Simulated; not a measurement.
Cell and atoms:

```
CELL_PARAMETERS angstrom
3.98424 0.00000 0.00000
0.00000 3.98424 0.00000
0.00000 0.00000 4.00237
ATOMIC_POSITIONS crystal
Ba 0.00000 0.00000 0.00000
Ti 0.50000 0.50000 0.50000
O 0.50000 0.50000 0.00000
O 0.50000 0.00000 0.50000
O 0.00000 0.50000 0.50000
```

Question: Before looking at a picture, describe the arrangement of atoms.

Answer: Chemical formula BaTiO3. Strictly the space group is P4/mmm (No. 123, within 0.01 Å). It is a distorted form of a primitive cubic structure, space group Pm-3m (No. 221) within 0.25 Å: cubic perovskite. The cell comprises 1 formula unit: 1 Ba, 1 Ti, 3 O. The neighbours of Ba are twelve O in a cuboctahedral arrangement at 2.82 Å. Each Ti atom is coordinated by six O in an octahedral arrangement at 1.99 to 2.00 Å. Each O has four Ba and two Ti in a distorted octahedral arrangement (2.82 Å to Ba, 1.99 to 2.00 Å to Ti). The bonds build a three-dimensional framework.

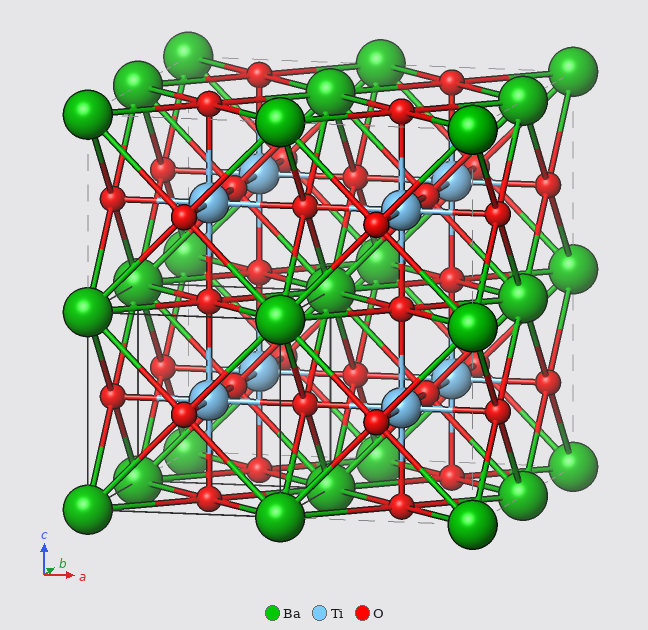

The structure above is drawn in ball-and-stick style and viewed slightly off an axis. The unit cell (solid box) is repeated to 2×2×2 cells.

The model is a structure as deposited in the Crystallography Open Database, scaled to 98.8 % of the listed volume; its atoms and cell weren't optimised. An electronic-structure calculation with the program was run on it.

Run time: the run behind this (5 atoms in its input) needed 50 s on one thread (processor not recorded). The program was a development build.
